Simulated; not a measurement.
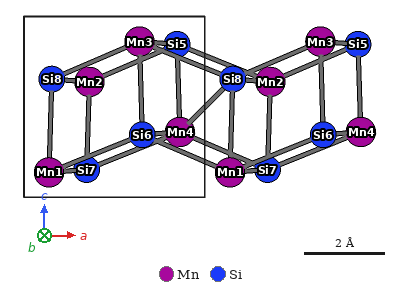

Starting structure of crystalline MnSi (set up in P2_13) (coarse preliminary run). Style: ball-and-stick. Shown: the cell of the calculation, repeated 2 × 1 × 1 with one cell outlined, along the b axis.

All numbers below come from DFT PBE, scalar-relativistic, plane waves, PAW.

Input file:
```yaml
crystal:
  lattice:
    - [4.55612993, 0.0, 0.0]
    - [0.0, 4.55612993, 0.0]
    - [0.0, 0.0, 4.55612993]
  atoms:
    - { symbol: Mn, position: [0.1383, 0.1383, 0.1383], spin: 4.0 }
    - { symbol: Mn, position: [0.3617, 0.8617, 0.6383], spin: 4.0 }
    - { symbol: Mn, position: [0.6383, 0.3617, 0.8617], spin: 4.0 }
    - { symbol: Mn, position: [0.8617, 0.6383, 0.3617], spin: 4.0 }
    - { symbol: Si, position: [0.84609997, 0.84609997, 0.84609997] }
    - { symbol: Si, position: [0.65390003, 0.15390003, 0.34609997] }
    - { symbol: Si, position: [0.34609997, 0.65390003, 0.15390003] }
    - { symbol: Si, position: [0.15390003, 0.34609997, 0.65390003] }
basis:
  ecutwfc: 420
kpoints:
  mp_grid: { grid: [4, 4, 4] }
hamiltonian:
  xc: pbe
scf:
  occupations: { method: gaussian, width: 0.1 }
  lower_state_search: "off"
output:
  forces: true
  stress: true
  eigenvalues: true
  populations: true
magnetization:
  spin_polarized: true
relax:
  adjacent_minimum: "off"
  f_tol: 0.04
  max_steps: 70
  cell: { stress_tol: 0.4 }
```

Run as
```bash
dft run input.yaml --threads 1 --pin off --max-ram 2560MiB --backend cpu --events-out ev --progress --plain --runs-dir out
```

Predict the outcome.

The largest moves relative to the cell, 0.014 Å, are those of Mn1, Mn2, Mn3 and Mn4. Mn2 goes along [1 1 −1]. By element the largest moves are Mn 0.014 Å, Si 0.006 Å. Cell: a = b = c 4.556 → 4.517 Å (−0.9 %). Volume −2.5 %. Some distances before and after: Mn1–Si6 2.403 → 2.374 Å, Mn1–Si5 2.306 → 2.278 Å, Mn1–Mn2 2.795 → 2.770 Å, Mn1–Si6 (another image) 2.534 → 2.525 Å. The space group stays P2_13 (No. 198). After 2 accepted moves (3 points after the start) the energy has fallen by 6.3 meV per atom. The largest force component goes from 0.17 to 0.0042 eV/Å. The pressure goes from −5.45 to 0.13 GPa. At 1 point the geometry stayed and the basis and grid were re-selected for the new cell (energy shift of 0.1 meV per atom at most each time). The run took 21 s on 1 thread of Intel(R) Xeon(R) 6975P-C (Granite Rapids) (shared host), peak memory 0.46 GiB.

After the run, drawn alike:

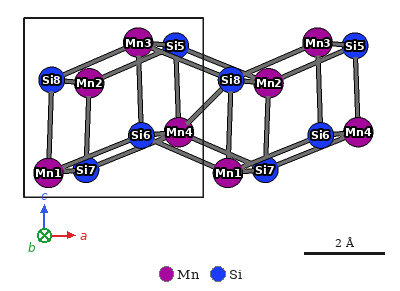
